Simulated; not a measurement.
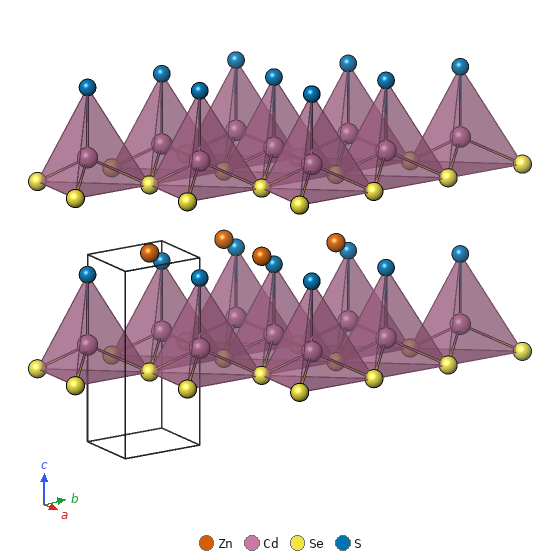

Polyhedra are drawn about Cd (bonds: Cd–S below 2.9 Å and Cd–Se below 2.9 Å); other atoms are plain spheres.

System ZnCdSeS (space group P3m1, No. 156); source of the atomic positions: the input geometry of an electronic-structure calculation (not necessarily at equilibrium).

### What figure surrounds each Cd atom, and what does it share with the other drawn polyhedra?

Cd: CdSe3S tetrahedron, sharing corners with six neighbours.

### How do these polyhedra hang together as a whole?

They form layers of corner-sharing tetrahedra parallel to (001). Their corner atoms also have Zn as close neighbours (those links are not drawn).

### How far apart are the centres of linked polyhedra?

Centre to centre across a shared corner: 4.11 Å.

Timing: the PBEsol single point behind this (4 atoms in its input) took 18 s on one thread (processor not recorded). The program was a development build.
